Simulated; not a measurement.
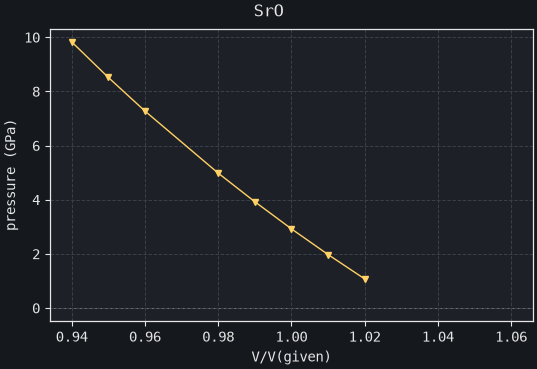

The picture above shows the pressure against V/V(given) for SrO, space group Fm-3m (No. 225).

Structure:
```cif
data_structure
_symmetry_space_group_name_H-M 'P 1'
_symmetry_Int_Tables_number 1
_cell_length_a 3.6342
_cell_length_b 3.6342
_cell_length_c 3.6342
_cell_angle_alpha 60.000
_cell_angle_beta 60.000
_cell_angle_gamma 60.000
_cell_volume 33.94
loop_
_atom_site_label
_atom_site_type_symbol
_atom_site_fract_x
_atom_site_fract_y
_atom_site_fract_z
_atom_site_occupancy
Sr1 Sr 0.00000 0.00000 0.00000 1
O1 O 0.50000 0.50000 0.50000 1
```

How it was computed, with an electronic-structure code: periodic Kohn-Sham DFT of a crystal at fixed atoms, scaled to the stated factor times the given cell; pressure positive in compression. Level: PBE.

```csv
setting,value
method,all-electron PAW
relativity,scalar
k mesh,8×8×8
occupations,Fermi–Dirac
smearing width,0.02 eV
nucleus,Gaussian
```

V(given) is 16.97 Å³/atom.

The points at V/V(given) 1.04, 1.05 and 1.06 are left out of the plot. What values does the calculation give there?

| V/V(given) | pressure (GPa) |
| --- | --- |
| 1.04 | −0.6 |
| 1.05 | −1.4 |
| 1.06 | −2.1 |

Timing: 11 timed runs behind this (inputs of 2 atoms) took 2.9 to 5.3 s of wall time each (median 2.9 s), on one thread of Intel Xeon Platinum 8488C (Sapphire Rapids). Launch command: `dft run input.yaml --threads 1 --pin off --max-ram 3072MiB --backend cpu --events-out ev --progress --plain --runs-dir out`. The hosts were shared with other jobs. The program was a development build.
